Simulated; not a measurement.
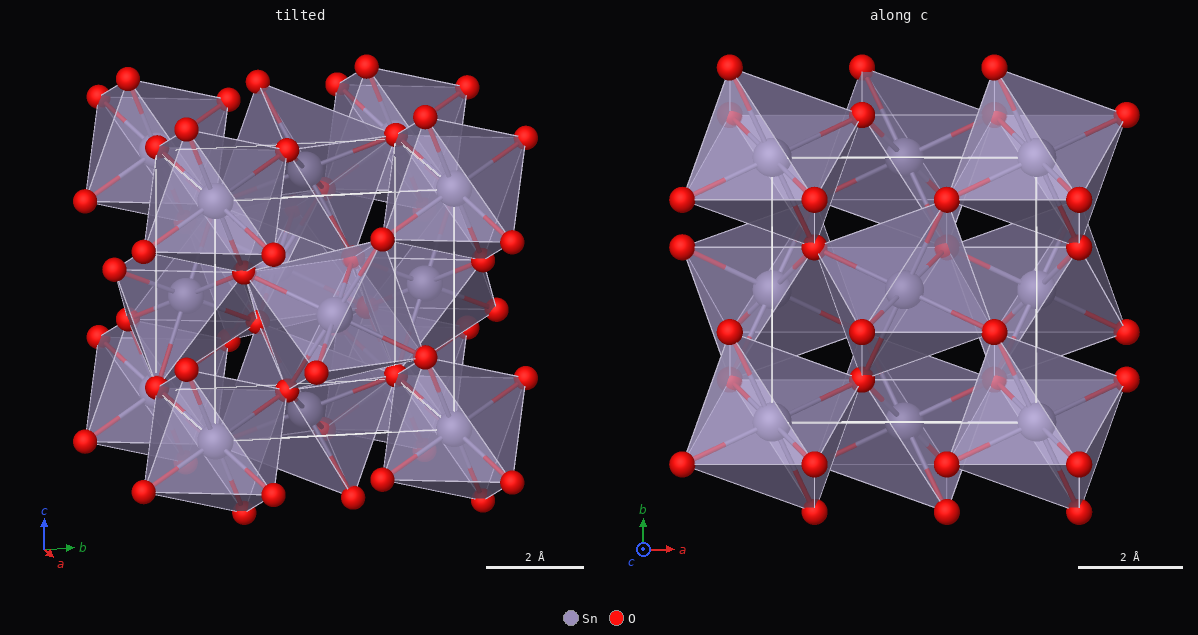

The figure gives a polyhedral picture of the atoms, viewed slightly off an axis and along the c axis. The wireframe shows the conventional unit cell. Some neighbours outside the box are added.

SnO$_{2}$, space group Pa-3 (No. 205), a = 5.101 Å, b = 5.101 Å, c = 5.101 Å, α = 90.00°, β = 90.00°, γ = 90.00°. The structure comes from a structure listed in the Materials Project. Earlier steps of the study, as a rule a relaxation of our own, may have changed the cell and positions, so they can lie some per cent off the listed ones. It went into a calculation with the program.

This one geometry was computed with an electronic-structure code (DFT, plane waves, PAW) at five levels of theory: r2SCAN, PBE0, HSE06, PBE with spin-orbit coupling and PBE. It was relaxed beforehand with r2SCAN.

Question: Which level gives the highest pressure at this volume, and what does that say about its equilibrium volume?

Answer: Highest: PBE with spin-orbit coupling (8.5 GPa) and PBE (8.6 GPa), which points to the largest equilibrium volume. Lowest, with the smallest volume: PBE0 (-2.1 GPa) and HSE06 (-2.0 GPa). Levels within 0.5 GPa of each other can't be told apart.

Question: How does the band gap change with the level of theory?

Answer: PBE with spin-orbit coupling: a gap of 0.99 eV, indirect; PBE: a gap of 0.99 eV, indirect; r2SCAN: a gap of 1.59 eV, indirect; HSE06: a gap of 2.57 eV, indirect; PBE0: a gap of 3.27 eV, indirect.

Question: Collect the results in a table.

Answer:
| level | cutoff (eV) | k-mesh of the run's cell | gap (eV) | pressure (GPa) |
| --- | --- | --- | --- | --- |
| r2SCAN | 500 | 6×6×6 | 1.59 | 0.0 |
| PBE0 | 420 | 4×4×4 | 3.27 | -2.1 |
| HSE06 | 420 | 4×4×4 | 2.57 | -2.0 |
| PBE with spin-orbit coupling | 420 | 6×6×6 | 0.99 | 8.5 |
| PBE | 420 | 6×6×6 | 0.99 | 8.6 |

Gaps are taken on the k-mesh, the band path or extra points of each run.

Run times: 5 timed runs behind this (inputs of 12 atoms) needed 10 s to 1.7 min of wall time each (median 15 s), on one NVIDIA H100 GPU, with 2 threads of AMD EPYC 7R13 (Zen 3). Among them: r2SCAN single point, 10 s; PBE band structure, 14 s; PBE0 single point, 81 s; HSE06 single point, 1.7 min. Each time covers all that its run computed. The hosts were shared with other jobs. The program was a development build.
